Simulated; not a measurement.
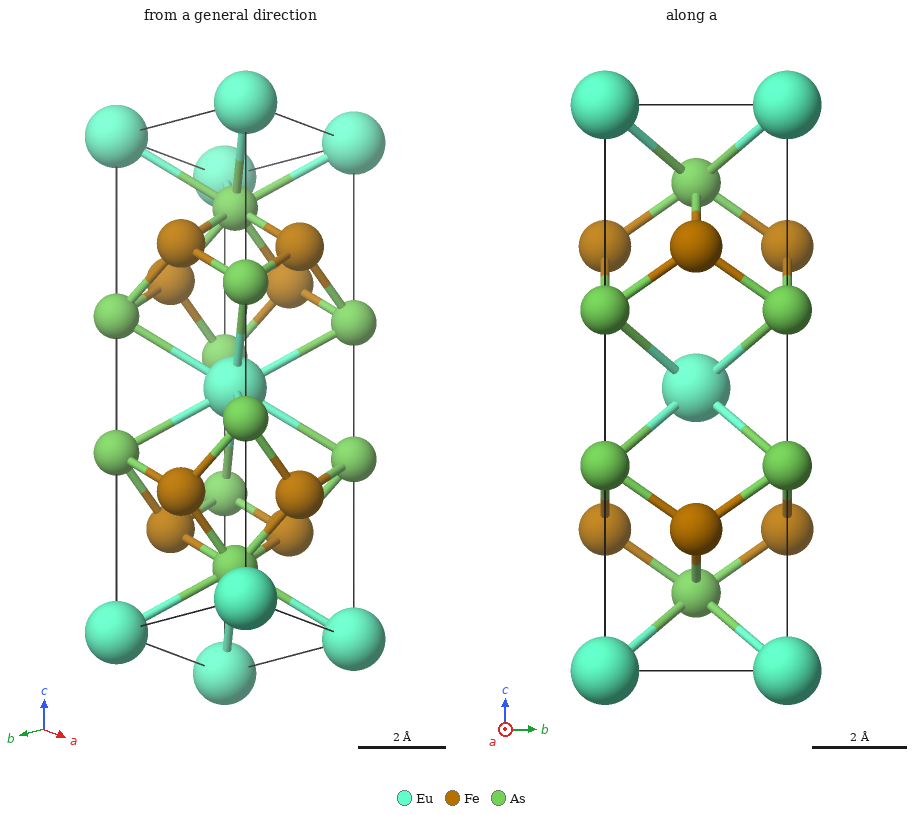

The image is a ball-and-stick drawing of a crystal, viewed from a general direction and along the a axis. Atoms at the boundary of the conventional unit cell (the box) are drawn once for each face, edge or corner they touch.

Which compound is drawn?

Answer. EuFe2As2. The cell holds 2 Eu, 4 Fe, 4 As, counting shared atoms by their share.

Identify the Bravais lattice.

Answer. Body-centred tetragonal.

Give the space group.

Answer. I4/mmm (No. 139), with Eu on 2a, Fe on 4d and As on 4e.

How many neighbours does Eu have, and of what kind?

Answer. Each Eu has eight As in a distorted cubic arrangement at about 3.2 Å. Not all metal-metal contacts are counted.

How far does the bonding extend?

Answer. The bonds build a three-dimensional framework.

The structure comes from a structure as deposited in the Crystallography Open Database. Earlier steps of the study may have refined or changed the cell and positions. It was set up as input for a calculation with the program.

The run behind this (10 atoms in its input) was stopped at its time limit after 15 min of wall time on 4 threads of Arm Neoverse V1, with a peak memory of 4.4 GiB. The host was shared, and the program was a development build.
